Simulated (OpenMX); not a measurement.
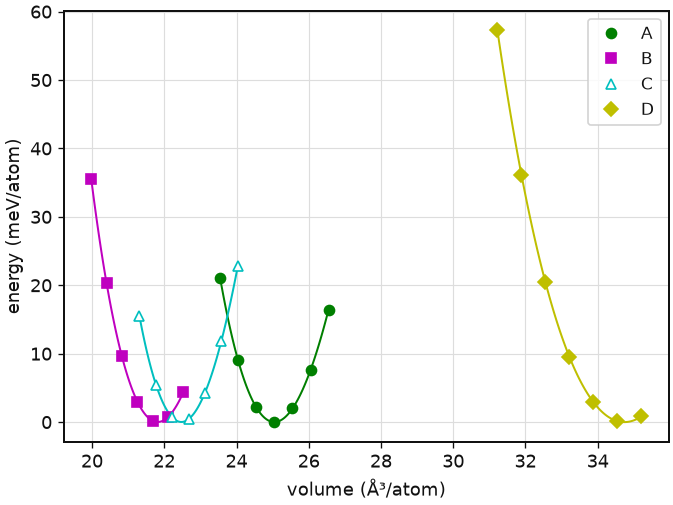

The figure shows the energy against volume, with one curve for each compound, for AlAs, BeTe, HgS and HgTe (all in space group F-43m (No. 216)). The labels are replaced by letters.

Computed with OpenMX 3.8.5: DFT in numerical atomic orbitals with pseudopotentials, no spin polarisation; energies at scaled volumes of the given cell, shape and fractions fixed, counted from the fit's minimum, third-order Birch-Murnaghan fit. Level: LDA.

```json
{"setting": "occupations", "value": "Fermi–Dirac"}
{"setting": "smearing width", "value": "0.05 eV"}
{"setting": "potentials", "value": "OpenMX 2013 LDA set"}
```

Which letter stands for which compound?

Answer. A: HgS; B: BeTe; C: AlAs; D: HgTe.

Keep in mind: few d functions beyond semicore (BeTe, AlAs, HgTe); spin-orbit coupling left out, heavy elements (HgS, HgTe).

Run times: 28 of the runs behind this (LDA single point; inputs of 2 atoms) needed 53 s to 1.9 min of wall time each (median 84 s), on one thread of Arm Neoverse V1 or Arm Neoverse V2. The hosts were shared with other jobs, which can slow a run.
